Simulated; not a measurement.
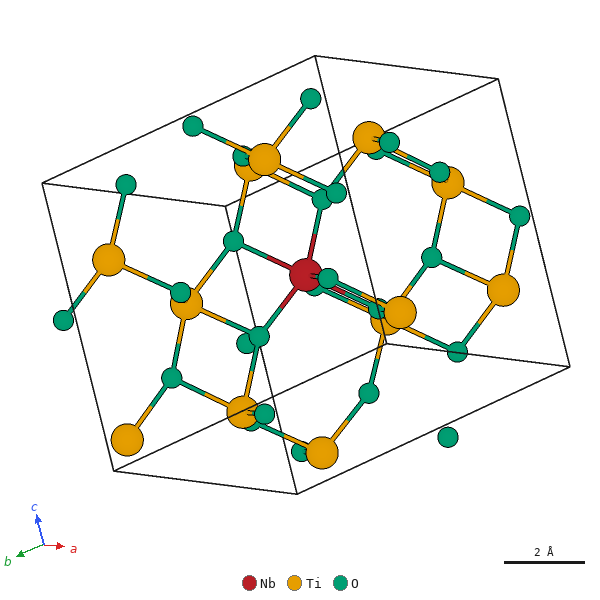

The crystal in a ball-and-stick representation, seen from a general direction. The frame is the supercell; atoms at its boundary are shown with their periodic copies. The host is TiO2, in a cell of 30 sites, and the cell carries a charge of +1.

### What kind of defect was put in?

Niobium on a titanium site (a substitutional impurity). It is bonded to six O at about 1.9 to 2.0 Å. Not all metal-metal contacts are counted.

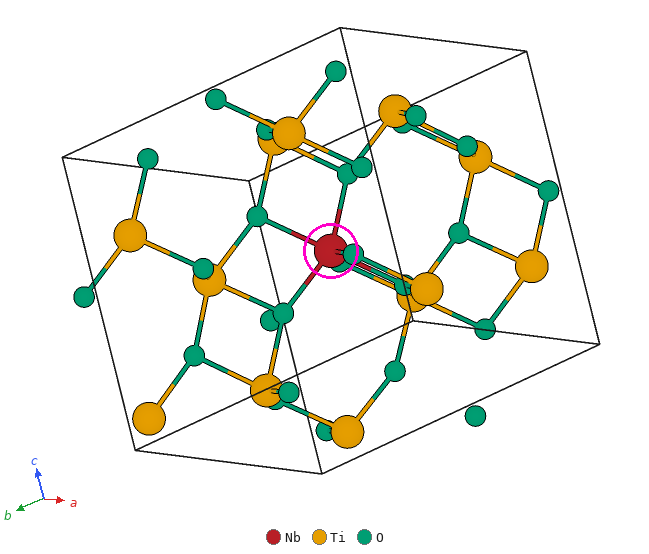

The same cell with a ring at the defect's site.

The atoms were relaxed in the host's cell with the program, DFT PBEsol, scalar-relativistic, plane waves, PAW.

Time and hardware: the PBEsol relaxation behind this (30 atoms in its input) needed 14 s of wall time on 8 threads of Arm Neoverse V1, with a peak memory of 1.1 GiB. The machine was shared, and the program was a development build.
